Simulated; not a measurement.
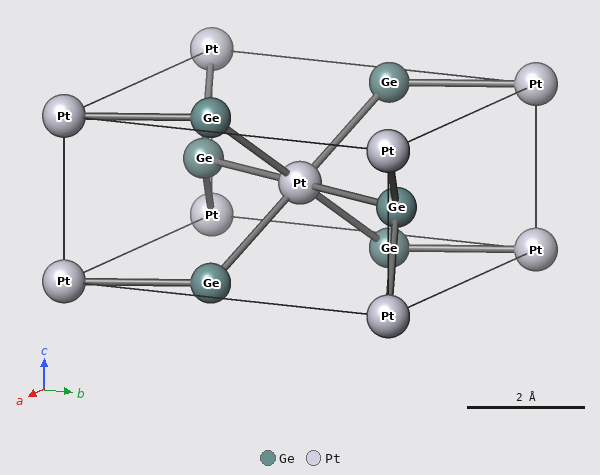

The structure as given in the input (ball-and-stick view of the cell of the calculation, seen at an oblique angle). An atom can appear more than once, as a periodic image. Near neighbours in the periodic cell (some may lie outside the picture): Ge has 1 Ge at 2.50 Å and 3 Pt at 2.52 Å; Pt has 6 Ge at 2.52 Å.

## Run report: Ge₂Pt, single-point calculation

The run: single-point calculation of Ge₂Pt (Pnnm, 6 atoms in the cell). Method and program: DFT PBE, scalar-relativistic, plane waves, PAW, no spin polarisation.

The structure derives from an entry of the Crystallography Open Database. Figures and captions count atoms from 1; the log counts them from 0 in places.

The input
```yaml
crystal:
  lattice:
    - [5.7789996829, 0.0, 0.0]
    - [0.0, 6.1969996599, 0.0]
    - [0.0, 0.0, 2.91399984]
  atoms:
    - { symbol: Ge, position: [0.17, 0.625, 0.0] }
    - { symbol: Ge, position: [0.83, 0.375, 0.0] }
    - { symbol: Ge, position: [0.33, 0.125, 0.5] }
    - { symbol: Ge, position: [0.67, 0.875, 0.5] }
    - { symbol: Pt, position: [0.0, 0.0, 0.0] }
    - { symbol: Pt, position: [0.5, 0.5, 0.5] }
basis:
  ecutwfc: 420
kpoints:
  mp_grid: { grid: [4, 4, 6] }
hamiltonian:
  xc: pbe
scf:
  occupations: { method: gaussian, width: 0.1 }
output:
  forces: true
  stress: true
  eigenvalues: true
```

Machine: 4 threads of Arm Neoverse V2, 24 GiB of memory available, shared host.

Command:
```bash
dft run input.yaml --threads 4 --pin off --max-ram 9216MiB --backend cpu --events-out ev --progress --plain --runs-dir out
```

The program's output
```
Engine: dft, aarch64-unknown-linux-gnu
Pseudopotentials: kind: paw
Pseudopotential: Ge, paw, valence charge 14, recommended cutoff 420 eV (normal), Ge.paw
Pseudopotential: Pt, paw, valence charge 18, recommended cutoff 420 eV (normal), Pt.paw
Functional definition: PBE
  parameter kappa = 0.804
  parameter beta = 0.06672455060314922
  exchange = pbe_x(kappa = kappa, mu = beta*pi^2/3)
  correlation = pbe_c(beta = beta)
Crystal: 6 atoms, lattice volume = 104.357 Å³
Basis set: ecut = 420 eV, 2031 PW (Γ), exchange–correlation on 80×90×40 points (8 copies of the dense FFT grid, shifted against one another)
Bands: 56, of which v1, the nominal top of the filled ones, is band 46 counted from 1 (45 counted from 0)
Symmetry: 8 space group operations
Space group: Pnnm (ITA 58), of the structure as read, at distance tolerance 4.7e-5 Å
k-points: 36 of 96
Non-local potential: Ge, projectors of the file, l = 0: 2, l = 1: 2, l = 2: 3, l = 3: 1
Non-local potential: Pt, projectors of the file, l = 0: 3, l = 1: 2, l = 2: 2, l = 3: 1
PAW form: soft (Blöchl's): semilocal exchange-correlation on the pseudo side does not see the compensation charge
PAW one-centre angular grid: Ge, 590 points (default); XC on 64 Gauss nodes
PAW one-centre angular grid: Pt, 590 points (default); XC on 64 Gauss nodes
Initial density: superposition of atomic densities (neutral atoms: chi_scale 0, normalization atom), corrected by the library's trained network
Initial wavefunctions: pseudopotential atomic-orbital guess
Functional: x = pbe(κ = 0.804, μ = 0.2195149727645171), c = pbe(β = 0.06672455060314922)
SCF iter   1: F=—  HF=-42227.893901 eV  |F-HF|=—  |Δ(HF+E_count)|=         —  Δρ=2.81e-3  dr2=5.21e-3  ethr=1.77e-3  ⟨swp⟩=5.8  Hψ=6846  notcnv=0  defer=21
preconditioner: auto → Resta (q_TF=auto, 2.672 Å⁻¹)  ε∞=3.6  [insulator: Δε(μ)=0.100 eV  Ē_g=19.522 eV  σ=0.100 eV  W_gap=0.52  n_scr=38 (ndim 8)  ℏωp=31.7 eV  f_vac=0.000  D(μ)=2.08/eV (n_scr^D=8)  ε∞_Penn≈3.6]
SCF iter   2: F=—  HF=-42227.895549 eV  |F-HF|=—  |Δ(HF+E_count)|=   1.65e-3  Δρ=1.39e-3  dr2=1.01e-3  ethr=5.67e-6  ⟨swp⟩=2.0  Hψ=2715  notcnv=0  defer=26
SCF iter   3: F=—  HF=-42227.895811 eV  |F-HF|=—  |Δ(HF+E_count)|=   2.62e-4  Δρ=2.47e-4  dr2=4.32e-5  ethr=1.10e-6  ⟨swp⟩=2.0  Hψ=2499  notcnv=0  defer=1
automatic band count: iteration 3 solves 54 bands in place of 56: the levels show a gap, and the empty bands left out lie too high to hold charge; the band table lists the bands solved (type scf.n_extra_bands for more)
SCF iter   4: F=—  HF=-42227.895876 eV  |F-HF|=—  |Δ(HF+E_count)|=   6.51e-5  Δρ=6.10e-5  dr2=2.99e-6  ethr=4.70e-8  ⟨swp⟩=3.0  Hψ=3402  notcnv=0  defer=1
SCF iter   5: F=—  HF=-42227.895877 eV  |F-HF|=—  |Δ(HF+E_count)|=   1.61e-6  Δρ=2.51e-5  dr2=4.16e-7  ethr=3.25e-9  ⟨swp⟩=4.4  Hψ=6740  notcnv=0  defer=51
automatic band count: iteration 5 solves 56 bands in place of 54: the levels no longer show a gap clear of their residuals, so the SCF keeps every band
SCF iter   6: F=-42227.895877 eV  HF=-42227.895877 eV  |F-HF|=1.09e-8  |Δ(HF+E_count)|=   5.51e-7  Δρ=7.21e-6  dr2=3.01e-8  ethr=1.09e-10  ⟨swp⟩=8.7  Hψ=8757  notcnv=0
SCF 1 converged in 6 iterations: F = -42227.895877 eV  dr2 = 3.01e-8
  greatest PAW one-centre occupation: 1.000 electrons in one spin orbital (limit 2), on the Pt atom at site 5 (counted from 0), in its partial waves of l = 0
```

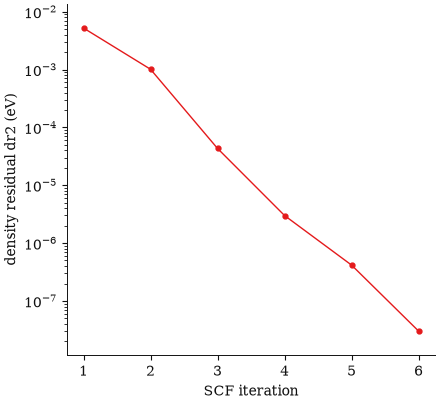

Convergence of the self-consistent field: density residual dr2 against the SCF iteration. The residual falls at every step.

```
SCF converged after 6 iterations
Free energy (F): -42227.895877 eV
Harris-Foulkes:  -42227.895877 eV  (|F-HF|=1.09e-8)
Internal energy: -42227.885268 eV  (E = F + TS)
E sigma→0 (E₀):  -42227.890573 eV
Entropy (-TS):   -0.010609 eV (-1.768 meV/atom)
Fermi energy:    14.699091 eV
--- Per-component energies (eV) ---
  E_band       = -842.391246
  E_kinetic    = 1725.342470
  E_local      = -12353.498778  (includes V_loc(G=0)·N_el)
  E_nonlocal   = 2068.501522
  E_hartree    = 5205.019864
  E_xc         = -829.609349
  E_vxc        = -869.233123  (∫ρ·V_xc dr)
  E_paw        = -26984.687386  (= ΣΔE_a)
  E_vpaw       = -1823.543621  (= ΣTr[D̂ρ^β])
  E_aug_tail   = 0.001698  (compensation charges beyond the density's cutoff)
  E_ewald      = -11058.955310
  E_smearing   = -0.010609  (= −TS)
  E_closure    = 0.000000  (closes the sum)
  Σ components = -42227.895877   (vs F -42227.895877, Δ=0.00e0)
--- Forces (eV/Å), atoms counted from 1 ---
  atom   1  Ge    -0.36954443     0.09706025     0.00000000
  atom   2  Ge     0.36954443    -0.09706025     0.00000000
  atom   3  Ge     0.36954443     0.09706025     0.00000000
  atom   4  Ge    -0.36954443    -0.09706025     0.00000000
  atom   5  Pt    -0.00000000    -0.00000000     0.00000000
  atom   6  Pt     0.00000000     0.00000000     0.00000000
  max |Σ_I F_I| component: 1.11e-16 eV/Å
--- Stress (GPa, compression-positive) ---
        7.098489       0.000000       0.000000
        0.000000       4.612246       0.000000
        0.000000       0.000000       7.203974
  P = ⅓ Tr σ = 6.3049 GPa (63.049 kbar)
--- Band table (eV; the first three rows and the last of 36) ---
  k-point 0: bands = ["-84.3473", "-84.3473", "-38.6802", "-38.6797", "-38.5289", "-38.5283", "-38.4900", "-38.4900", "-10.0246", "-10.0197", "-9.9518", "-9.9504", "-9.9188", "-9.9120", "-9.9115", "-9.9041", "-9.8858", "-9.8829", "-9.8787", "-9.8767", "-9.8694", "-9.8622", "-9.8407", "-9.8403", "-9.8195", "-9.8093", "-9.7803", "-9.7713", "1.9531", "4.1660", "6.0426", "6.1357", "7.5645", "8.5609", "8.7519", "9.9471", "10.1674", "11.0139", "11.1503", "11.3855", "11.4433", "12.0982", "12.1390", "12.2068", "12.2443", "12.4589", "16.1220", "18.9783", "19.8360", "20.1036", "20.5365", "20.8883", "21.0293", "23.1490", "23.5912", "23.5965"]
  k-point 1: bands = ["-84.3459", "-84.3459", "-38.6766", "-38.6761", "-38.5266", "-38.5266", "-38.5257", "-38.5252", "-10.0034", "-9.9988", "-9.9258", "-9.9254", "-9.9236", "-9.9181", "-9.9081", "-9.9018", "-9.8929", "-9.8882", "-9.8827", "-9.8809", "-9.8755", "-9.8755", "-9.8486", "-9.8478", "-9.8164", "-9.8073", "-9.7772", "-9.7698", "2.4582", "4.6119", "6.2400", "6.3897", "8.3048", "8.8940", "9.3404", "10.0180", "10.1677", "10.2606", "10.7596", "11.0982", "11.6925", "11.8058", "12.1006", "12.4100", "12.8075", "13.4050", "15.8505", "16.4349", "18.0034", "19.6482", "20.0942", "20.5651", "20.7491", "21.0701", "21.7685", "22.1950"]
  k-point 2: bands = ["-84.3433", "-84.3433", "-38.6693", "-38.6690", "-38.5993", "-38.5992", "-38.5193", "-38.5190", "-9.9713", "-9.9690", "-9.9468", "-9.9440", "-9.9089", "-9.9058", "-9.9036", "-9.9011", "-9.8924", "-9.8871", "-9.8786", "-9.8763", "-9.8686", "-9.8647", "-9.8614", "-9.8569", "-9.8093", "-9.8043", "-9.7681", "-9.7644", "3.9042", "5.7898", "6.6448", "6.8675", "9.3297", "9.4368", "9.7171", "9.8064", "10.0592", "10.3071", "11.1027", "11.1747", "11.4159", "11.5571", "12.1673", "12.7196", "13.9308", "13.9474", "13.9995", "15.2965", "16.3251", "16.9960", "17.5053", "18.8671", "19.9892", "20.4571", "21.3544", "22.0130"]
  k-point 35: bands = ["-84.3419", "-84.3419", "-38.6655", "-38.6655", "-38.6353", "-38.6353", "-38.5160", "-38.5160", "-9.9603", "-9.9603", "-9.9538", "-9.9538", "-9.9260", "-9.9260", "-9.9049", "-9.9049", "-9.8907", "-9.8907", "-9.8715", "-9.8715", "-9.8521", "-9.8521", "-9.8434", "-9.8434", "-9.8069", "-9.8069", "-9.7605", "-9.7605", "5.7846", "5.7846", "7.7307", "7.7307", "8.9212", "8.9212", "9.0298", "9.0298", "10.3788", "10.3788", "10.6047", "10.6047", "11.3866", "11.3866", "11.7704", "11.7704", "14.4337", "14.4337", "15.6400", "15.6400", "17.5863", "17.5863", "18.8118", "18.8118", "19.9633", "19.9633", "20.8226", "20.8226"]
```

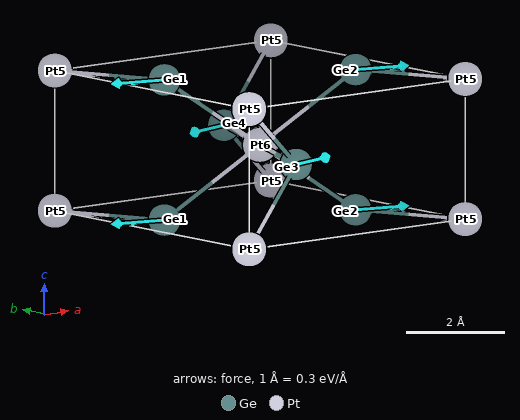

Forces on the atoms as teal arrows (ball-and-stick view of the cell of the calculation, seen at an oblique angle; atoms are numbered from 1 in the order of the input). The largest act on all 4 Ge atoms (0.38 eV/Å). The geometry is not a stationary point of this energy.

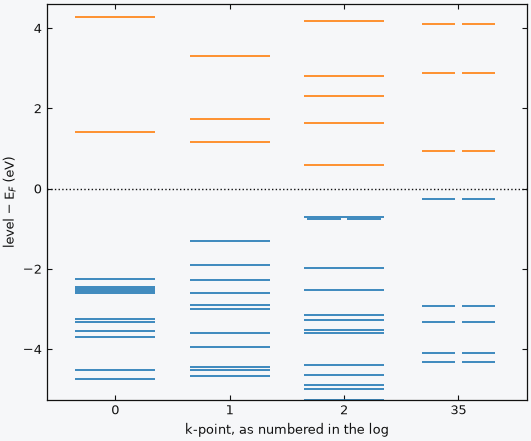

Kohn–Sham levels near the Fermi level (dotted) at the few k-points that the log prints; levels within 0.02 eV of each other stand side by side. The system is metallic on the full mesh.

Results in brief

| quantity | value |
| --- | --- |
| outcome | converged |
| space group (tolerance 0.01 Å) | Pnnm (58) |
| electrons treated | 92 |
| free energy | −42227.8959 eV |
| Fermi energy | 14.699 eV |
| gap on the k-point mesh | none (metallic) |
| pressure | 6.30 GPa |
| largest force (length of the vector) | 0.382 eV/Å |
| wall time | 2.4 s (CPU time 9 s) |
| peak memory | 0.53 GiB |

Spin–orbit coupling is left out, which matters for Pt. The cell is under a pressure of 6.3 GPa at this level, so it is not at its equilibrium volume.
